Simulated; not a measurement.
Read the following structure.

```cif
data_structure
_symmetry_space_group_name_H-M 'P 1'
_symmetry_Int_Tables_number 1
_cell_length_a 2.4673
_cell_length_b 2.4673
_cell_length_c 7.8031
_cell_angle_alpha 90.000
_cell_angle_beta 90.000
_cell_angle_gamma 120.000
_cell_volume 41.14
loop_
_atom_site_label
_atom_site_type_symbol
_atom_site_fract_x
_atom_site_fract_y
_atom_site_fract_z
_atom_site_occupancy
C1 C 0.00000 0.00000 0.25000 1
C2 C 0.00000 0.00000 0.75000 1
C3 C 0.33333 0.66667 0.25000 1
C4 C 0.66667 0.33333 0.75000 1
```

Characterise the structure given above.

Answer. The element is carbon. The space group is P6_3/mmc (No. 194); the lattice is primitive hexagonal. Among the common structure types it is graphite type. The cell holds four atoms. C bonds to three C in a trigonal planar arrangement at 1.42 Å. The contacts within bonding distance build C layers parallel to (001).

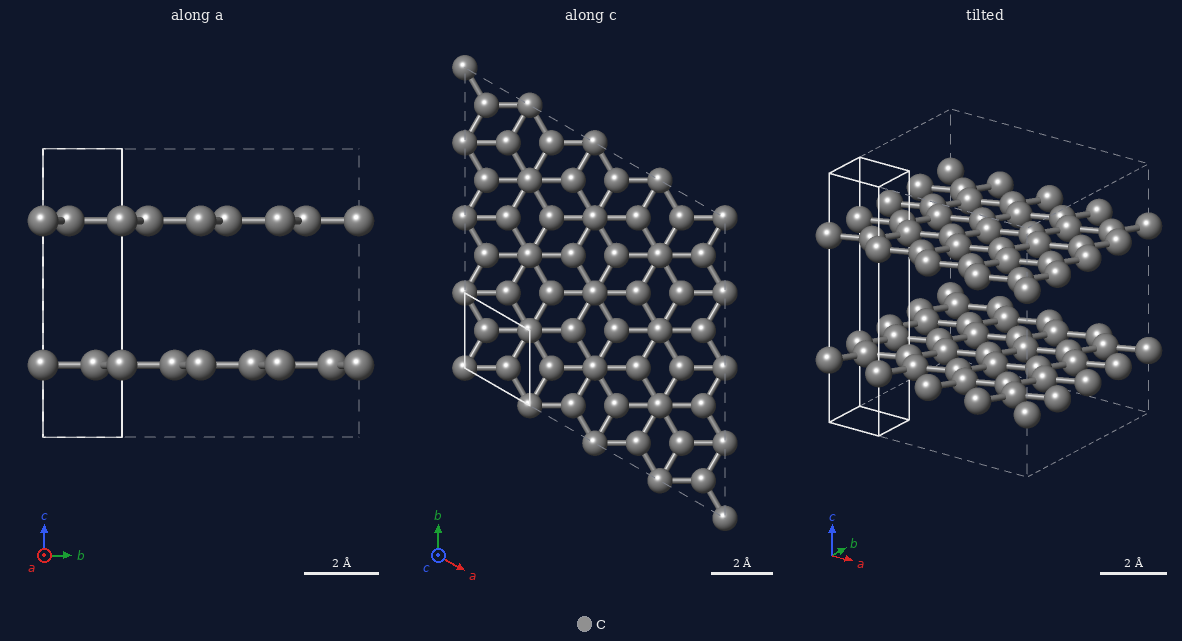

Structure drawing (ball-and-stick), viewed along the a axis, along the c axis and slightly off an axis. The drawing covers 4×4×1 cells, and the solid lines enclose one conventional unit cell. Colours: carbon grey.

The structure was taken from a structure listed in the Materials Project. Earlier steps of the study, as a rule a relaxation of our own, may have changed the cell and positions, so they can lie some per cent off the listed ones. A calculation with the program used it as input.

Run time: a run of the r2SCAN single point behind this (4 atoms in its input) took 30 s of wall time on one thread of Arm Neoverse V1, with a peak memory of 0.42 GiB. The command was `dft run input.yaml --threads 1 --pin off --max-ram 2560MiB --backend cpu --events-out ev --progress --plain --runs-dir out`. The host was shared with other jobs. The program was a development build.
